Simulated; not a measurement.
System: ScAl.

The calculation's input:

```
crystal:
  lattice:
    - [1.6670088896, -5.462965151, 0.0]
    - [1.6670088896, 5.462965151, 0.0]
    - [0.0, 0.0, 4.2967098713]
  atoms:
    - { symbol: Sc, position: [0.8396910067, 0.1603089933, 0.25] }
    - { symbol: Sc, position: [0.1603089933, 0.8396910067, 0.75] }
    - { symbol: Al, position: [0.5698180664, 0.4301819336, 0.25] }
    - { symbol: Al, position: [0.4301819336, 0.5698180664, 0.75] }
basis:
  ecutwfc: 500
kpoints:
  mp_grid: { grid: [10, 10, 12] }
hamiltonian:
  xc: r2scan
scf:
  occupations: { method: gaussian, width: 0.1 }
output:
  forces: true
  stress: true
  eigenvalues: true
  write_density: true
  write_potential: true
  elf: true
  volumetric_format: npy
relax:
  adjacent_minimum: "off"
  f_tol: 0.01
  max_steps: 30
  cell: { stress_tol: 0.1, fix: [volume] }
```

Launched as:

```sh
dft run input.yaml --threads 1 --pin off --max-ram 2560MiB --backend cpu --events-out ev --progress --plain --runs-dir out
```

Below, planes, directions and counts refer to the conventional cell (a = 3.31 Å, b = 10.96 Å, c = 4.31 Å, α = 90.00°, β = 90.00°, γ = 90.00°).

The fields are those of the run's last geometry, not of the input's.

Space group Cmcm; a structure from a database of computed crystals, not necessarily the ambient phase; changed on purpose from its base cell (volume × 0.97, shape and atoms relaxed); computed pressure about 2 GPa in this cell.

Level of theory: DFT r2SCAN, scalar-relativistic, plane waves, PAW.

What will maps of the valence pseudo-density and electron localisation function show?

Answer. Al–Al (2.64 Å): ρ is about 0.28 e/Å³ halfway; the ELF peaks at about 0.80 between the atoms.
Sc–Al (2.95 Å): ρ is about 0.19 e/Å³ halfway; the ELF peaks at about 0.80 in the valence shell of Al, 1.1 Å from its nucleus, and is about 0.50 at the midpoint.

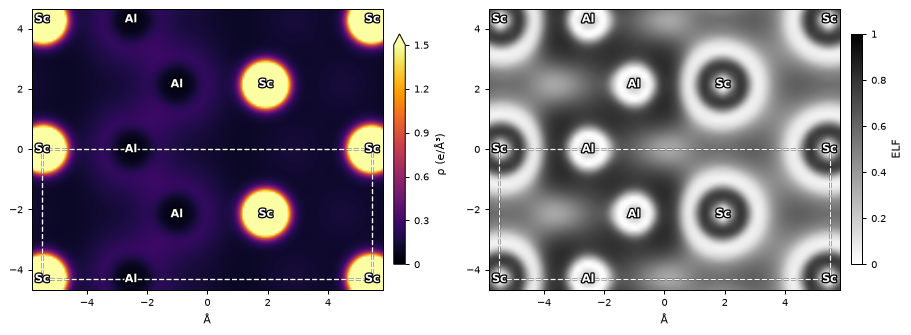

Computed valence pseudo-density and electron localisation function on the (100) plane of the conventional cell, in this order. 

Time and hardware: a run of the r2SCAN fixed-volume relaxation behind this (4 atoms in its input) took 3.2 min of wall time on one thread of Intel Xeon Platinum 8259CL (Skylake/Cascade Lake), with a peak memory of 0.97 GiB. The host was shared with other jobs. The program was a development build.
